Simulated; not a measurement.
WC: several calculations on one system

### Relaxation

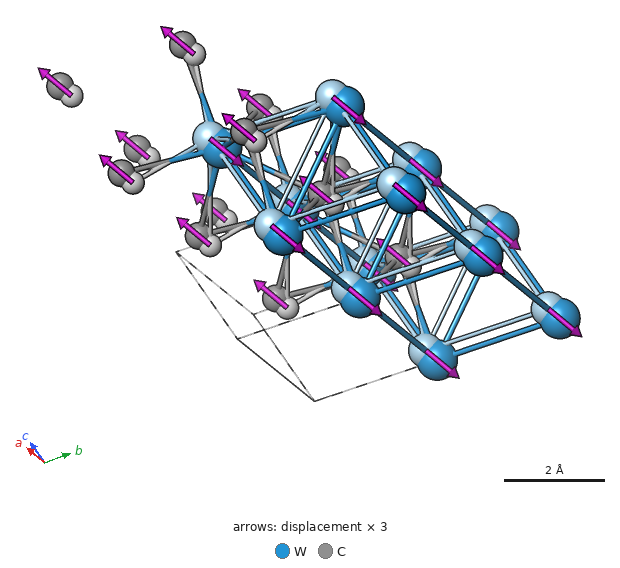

A relaxation of crystalline WC (set up in P1). The starting structure is drawn faded, the final one solid; purple arrows show the displacements, 3 times their true length.

Style: ball-and-stick. Shown: the cell of the calculation, reduced to other axes, repeated 3 × 2 × 2 with one cell outlined, from a free direction. Lengths and directions refer to the drawn axes.

Case: all atoms moved at random, sigma 0.4 Å for each component; relaxed back.

Method: DFT PBE, scalar-relativistic, plane waves, PAW. Settings: plane-wave cutoff 420 eV; k-point mesh 12 × 12 × 12; occupations gaussian; smearing width 0.15 eV; no spin polarisation; cell and atoms relaxed; force threshold 0.01 eV/Å; at most 80 steps.

Q: What did the optimiser do to the structure, and how much energy did it gain?

A: The largest moves, 0.30 Å, are those of W and C atoms. Largest moves by element: W 0.30 Å, C 0.30 Å. The cell doesn't change. Near-neighbour distances that change, for instance: C–W 2.791 → 2.207 Å, C–W 1.720 → 2.207 Å, C–W 2.456 → 2.207 Å, C–W 1.965 → 2.207 Å. New near contacts form: C–W (2.79 → 2.21 Å). Bond angles that change, for instance: W–C–W 104.7° → 82.9°, W–C–W 154.9° → 135.1°, W–C–W 115.4° → 135.1°. The space group (tolerance 0.01 Å) goes from P1 (No. 1) to P-6m2 (No. 187). After 5 accepted moves (6 points after the start) the energy has fallen by 1435 meV per atom. The largest force component goes from 8.3 to 0.00012 eV/Å. Pressure: 62.82 GPa at the start and 0.02 GPa at the end. At 1 point the geometry stayed and the basis and grid were re-selected for the new cell (energy shift of less than 0.05 meV per atom at most each time). Cost: 2.8 min on 1 thread of Intel(R) Xeon(R) Platinum 8259CL CPU @ 2.50GHz (Skylake/Cascade Lake), on a shared host, peak memory 0.67 GiB.

### Relaxation

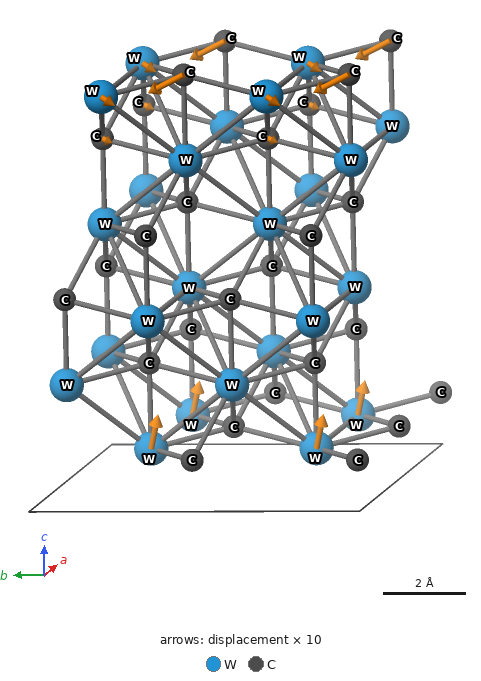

This is a relaxation of a slab of composition WC (cut from the P-6m2 phase). The starting structure is drawn; orange arrows show the displacements, magnified 10 times.

A ball-and-stick model of the 2 × 2 repeat of the cell, outlined in the plane, without the vacuum, seen from a free direction.

Case: (1 0 1) slab, atoms relaxed. The slab is the (1 0 1) face of WC.

These are results of DFT PBEsol, scalar-relativistic, plane waves, PAW, not measurements.

Input file:
```yaml
crystal:
  lattice:
    - [2.8984136678, 0.0, 0.0]
    - [-1.4492068339, 3.7810038897, 0.0]
    - [0.0, 0.0, 24.6987132914]
  atoms:
    - { symbol: W, position: [0.7203625338, 0.4407250676, 0.3036595434] }
    - { symbol: C, position: [0.0070896228, 0.0141792456, 0.3163266696] }
    - { symbol: W, position: [0.4407250676, 0.8814501353, 0.3796623008] }
    - { symbol: C, position: [0.7274521566, 0.4549043132, 0.392329427] }
    - { symbol: W, position: [0.1610876015, 0.3221752029, 0.4556650582] }
    - { symbol: C, position: [0.4478146904, 0.8956293809, 0.4683321844] }
    - { symbol: W, position: [0.8814501353, 0.7629002706, 0.5316678156] }
    - { symbol: C, position: [0.1681772243, 0.3363544485, 0.5443349418] }
    - { symbol: W, position: [0.6018126691, 0.2036253382, 0.607670573] }
    - { symbol: C, position: [0.8885397581, 0.7770795161, 0.6203376992] }
    - { symbol: W, position: [0.3221752029, 0.6443504058, 0.6836733304] }
    - { symbol: C, position: [0.6089022919, 0.2178045838, 0.6963404566] }
basis:
  ecutwfc: 420
kpoints:
  mp_grid: { grid: [13, 9, 1] }
hamiltonian:
  xc: pbesol
scf:
  occupations: { method: gaussian, width: 0.1 }
output:
  forces: true
  eigenvalues: true
  write_density: true
  write_potential: true
  elf: true
  volumetric_format: npy
relax:
  adjacent_minimum: "off"
  f_tol: 0.02
  max_steps: 60
efield:
  axis: 3
  dipole_correction: true
  ramp_width: 0.04
```

Run as
```bash
dft run input.yaml --threads 1 --pin off --max-ram 2560MiB --backend cpu --events-out ev --progress --plain --runs-dir out
```

Question: What did the optimiser do to the structure, and how much energy did it gain?

Answer: C12 moves most relative to the structure's centre: 0.11 Å at 58° to the normal (−c side). By element the largest moves are C 0.11 Å, W 0.09 Å. The lattice vectors keep their values. Among the contacts that change: W11–C12 2.191 → 2.315 Å, W1–C4 2.191 → 2.082 Å, W11–C12 (another image) 2.191 → 2.091 Å, W1–W3 2.828 → 2.754 Å. Among the angles between lasting bonds that change: W11–C12–W11 82.8° → 87.7°, W9–C12–W11 82.8° → 85.3°. The energy falls by 0.226 eV per cell of the calculation in 5 geometry steps. Largest force component: 1.8 eV/Å at the start, 0.0018 eV/Å at the end.

### A change

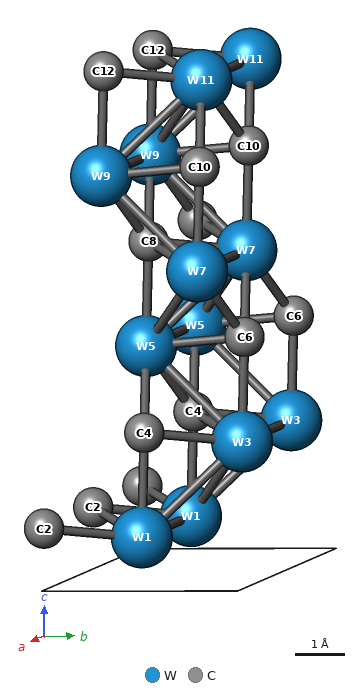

Reference structure: a (1 0 1) slab of WC as cut from the relaxed bulk. The picture is a ball-and-stick view of the 2 × 1 repeat of the cell, outlined in the plane, without the vacuum, seen slightly off an axis.

Computed with DFT PBEsol, scalar-relativistic, plane waves, PAW. Settings: plane-wave cutoff 420 eV; occupations gaussian; smearing width 0.1 eV; no spin polarisation. The k-mesh is chosen for each cell (13×9×18, 13×9×1).

Now this is done to it. The atoms of the slab are relaxed at the bulk's in-plane cell.

### Predict the response.

The surface energy (mean of the two faces) falls from 4.38 to 4.22 J/m². The top spacing, between the C and W planes, goes from 0.31 to 0.28 Å (−12.0 %), the bottom one (W to C) from 0.31 to 0.22 Å (−29.9 %). The cell stays as it was. The atom that moves furthest relative to the structure's centre is C12 (0.11 Å at 58° to the normal (−c side)). Largest moves by element: C 0.11 Å, W 0.09 Å. Near-neighbour distances before and after: C–W 2.191 → 2.082 to 2.315 Å, W–W 2.828 → 2.754 to 2.833 Å, W–W 2.898 → 2.855 to 2.914 Å.

The changed structure in the same view:

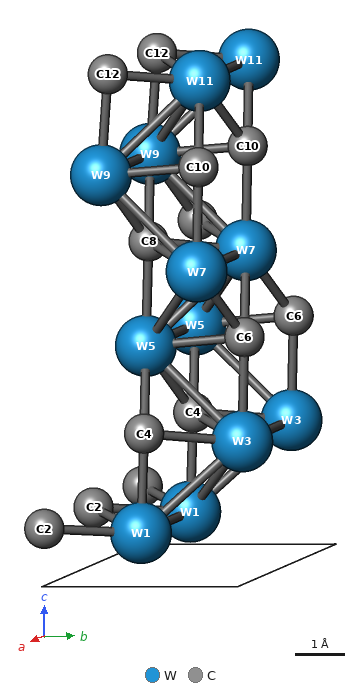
